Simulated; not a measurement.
**Run report: In$_{24}$As$_{23}$N, single-point calculation (part 3 of 3)**

In$_{24}$As$_{23}$N (defect cell, 48 atoms in the cell); DFT PBE, scalar-relativistic, plane waves, PAW, spin-polarised; cutoff 420 eV, 1×1×1 k-mesh, Gaussian smearing of 0.05 eV, collinear spins. The structure derives from a Materials Project entry.

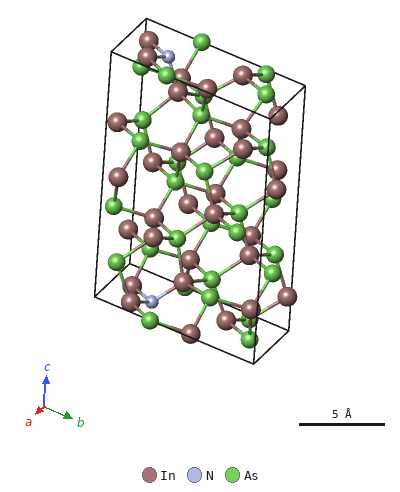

The structure (ball-and-stick view of the cell of the calculation, seen slightly off an axis). An atom can appear more than once, as a periodic image.

## What the program printed, continued
```
  k-point 0 ↓: bands = ["-27.7495", "-27.7474", "-27.7351", "-27.7295", "-27.7205", "-27.7190", "-27.7189", "-27.7182", "-27.7164", "-27.7128", ... 188 levels left out ..., "-6.9286", "-6.9279", "-6.9259", "-6.9251", "-6.9243", "-6.9236", "-6.9224", "-6.9220", "-6.9214", "-6.9201", "-6.9200", "-6.9187", "-6.9179", "-6.9170", "-6.9168", "-6.9142", "-6.9139", "-6.9129", "-6.9124", "-6.9117", "-6.9105", "-6.9098", "-6.9090", "-6.9083", "-6.9067", "-6.9066", "-6.9040", "-6.9023", "-6.9018",
      "-6.8985", "-6.8972", "-6.8963", "-6.8941", "-6.8941", "-6.8906", "-6.8786", "-6.8767", "-5.3877", "-4.2454", "-3.6662", "-3.6171", "-3.2607", "-3.2363", "-3.2259", "-3.2090", "-3.1997", "-3.1983", "-3.1765", "-3.0910", "-2.9977", "-2.8995", "-2.7705", "-2.7652", "-2.7529", "-2.6955", "-2.6261", "-2.6193", "-2.6145", "-2.5942", "-2.5736", "-2.4868", "1.5738", "1.6370", "1.6512", "1.7424", "1.7440", "1.7671", "1.8393", "1.8778",
      "1.9983", "2.0379", "2.0525", "2.0863", "2.3216", "2.5285", "2.6208", "2.6652", "2.6693", "2.7045", "2.7066", "2.7281", "2.7373", "3.5971", "3.6546", "3.7536", "3.7792", "3.9943", "4.1724", "4.1743", "4.6395", "4.7302", "4.8002", "4.8901", "4.9282", "4.9318", "5.0617", "5.1072", "5.1412", "5.1571", "5.2556", "5.3469", "5.3902", "5.4584", "5.5040", "5.5112", "5.5225", "5.5276", "5.5391", "5.5570",
      "5.5575", "5.5665", "5.5878", "5.6023", "5.6158", "5.6450", "5.6528", "5.6663", "5.6751", "5.6987", "5.7165", "5.7527", "5.7677", "5.7976", "6.2151", "6.2557", "6.3134", "6.3604", "6.3734", "6.4116", "6.4451", "6.6840", "7.1297", "7.2419", "7.2899", "7.9581", "8.5923", "8.6414", "8.6661", "8.6910", "8.9447", "9.2303", "9.3439", "9.3842", "9.5419", "9.7491", "9.7868", "9.8522", "9.8716", "9.8829",
      "9.8973", "9.8984", "9.9291", "9.9527", "10.1120", "10.1844", "10.4196", "10.4334", "10.4870", "10.5088", "10.5399", "10.7032", "10.7576", "10.8660", "10.8792", "10.9618", "10.9653", "10.9930", "11.0268", "11.0965", "11.1126", "11.1199", "11.1720", "11.2118", "11.2748", "11.2872", "11.2999", "11.3445", "11.4008", "11.4881", "11.9113", "12.0159", "12.1159", "12.1314", "12.2491", "12.2768", "12.3014", "12.3223", "12.3404", "12.4006",
      "12.4548", "12.5087", "12.5157", "12.5241", "12.6638", "12.7018", "12.9830", "13.0433", "13.0680", "13.1172", "13.1403"]
--- Löwdin populations: 48 sites ---
  site symbol       q [e]    m [muB]
     0     In     12.5707    -0.0000
     1     In     12.7307    -0.0000
     2     In     12.7277    -0.0000
     3     In     12.7281    -0.0000
     4     In     12.7243    -0.0000
     5     In     12.7226    -0.0000
     6     In     12.7207    -0.0000
     7     In     12.7208    -0.0000
     8     In     12.7244    -0.0000
     9     In     12.7226    -0.0000
    10     In     12.7282    -0.0000
    11     In     12.7276    -0.0000
    12     In     12.5778    -0.0000
    13     In     12.7240    -0.0000
    14     In     12.7199    -0.0000
    15     In     12.5814    -0.0000
    16     In     12.7263    -0.0000
    17     In     12.7250    -0.0000
    18     In     12.7194    -0.0000
    19     In     12.7194    -0.0000
    20     In     12.7263    -0.0000
    21     In     12.7249    -0.0000
    22     In     12.5809    -0.0000
    23     In     12.7199    -0.0000
    24      N      5.7871     0.0000
    25     As     15.2382     0.0000
    26     As     15.2410     0.0000
    27     As     15.2415     0.0000
    28     As     15.2446     0.0000
    29     As     15.2506     0.0000
    30     As     15.2406     0.0000
    31     As     15.2406     0.0000
    32     As     15.2446     0.0000
    33     As     15.2507     0.0000
    34     As     15.2415     0.0000
    35     As     15.2411     0.0000
    36     As     15.2308     0.0001
    37     As     15.2399     0.0001
    38     As     15.2477     0.0000
    39     As     15.2385     0.0001
    40     As     15.2361     0.0001
    41     As     15.2371     0.0001
    42     As     15.2392     0.0001
    43     As     15.2392     0.0001
    44     As     15.2361     0.0001
    45     As     15.2371     0.0001
    46     As     15.2386     0.0001
    47     As     15.2477     0.0000
  spilling = 0.001324 (of n_electrons = 662.000000)
--- Bader charges: 48 sites ---
  site symbol  charge [e]  shift [e]    m [muB]
     0     In      0.8925     0.0011     0.0000
     1     In      0.7087     0.0020     0.0000
     2     In      0.7131     0.0017     0.0000
     3     In      0.7138     0.0017     0.0000
     4     In      0.7175     0.0017     0.0000
     5     In      0.7210     0.0018     0.0000
     6     In      0.7219     0.0018     0.0000
     7     In      0.7219     0.0018     0.0000
     8     In      0.7174     0.0017     0.0000
     9     In      0.7210     0.0018     0.0000
    10     In      0.7138     0.0017     0.0000
    11     In      0.7131     0.0017     0.0000
    12     In      0.8858     0.0009     0.0000
    13     In      0.7156     0.0018     0.0000
    14     In      0.7184     0.0017     0.0000
    15     In      0.8867     0.0012     0.0000
    16     In      0.7130     0.0016     0.0000
    17     In      0.7171     0.0019     0.0000
    18     In      0.7212     0.0017     0.0000
    19     In      0.7212     0.0017     0.0000
    20     In      0.7129     0.0016     0.0000
    21     In      0.7172     0.0019     0.0000
    22     In      0.8873     0.0011     0.0000
    23     In      0.7185     0.0017     0.0000
    24      N     -1.3332     0.0007     0.0000
    25     As     -0.7201     0.0020     0.0000
    26     As     -0.7157     0.0016     0.0000
    27     As     -0.7164     0.0016     0.0000
    28     As     -0.7134     0.0016     0.0000
    29     As     -0.7294     0.0017     0.0000
    30     As     -0.7198     0.0018     0.0000
    31     As     -0.7198     0.0018     0.0000
    32     As     -0.7134     0.0016     0.0000
    33     As     -0.7294     0.0017     0.0000
    34     As     -0.7164     0.0016     0.0000
    35     As     -0.7158     0.0016     0.0000
    36     As     -0.7081     0.0015     0.0001
    37     As     -0.7253     0.0016     0.0001
    38     As     -0.7293     0.0016     0.0001
    39     As     -0.7162     0.0016     0.0001
    40     As     -0.7184     0.0017     0.0001
    41     As     -0.7216     0.0018     0.0001
    42     As     -0.7215     0.0018     0.0001
    43     As     -0.7215     0.0018     0.0001
    44     As     -0.7185     0.0017     0.0001
    45     As     -0.7216     0.0018     0.0001
    46     As     -0.7162     0.0016     0.0001
    47     As     -0.7293     0.0016     0.0001
  estimated error of the sums over rays = 3.9e-4 e
```

## Key numbers

| quantity | value |
| --- | --- |
| outcome | converged |
| electrons treated | 662 |
| free energy | −246432.7294 eV |
| Fermi energy | 7.266 eV |
| gap on the k-point mesh | 0.05 eV |
| net moment of the cell | 0.00 μB |
| integrated absolute moment | 0.00 μB |
| largest force (length of the vector) | 0.038 eV/Å |
| hardware | 8 threads of AMD EPYC (Zen 5), 32 GiB of memory available, shared host |
| wall time | 51 s (CPU time 6.6 min) |
| peak memory | 3.2 GiB |

## Notes

The program warns: some starting moments were not kept. The k-point mesh is coarse for a cell of this size, so the results may not be converged.
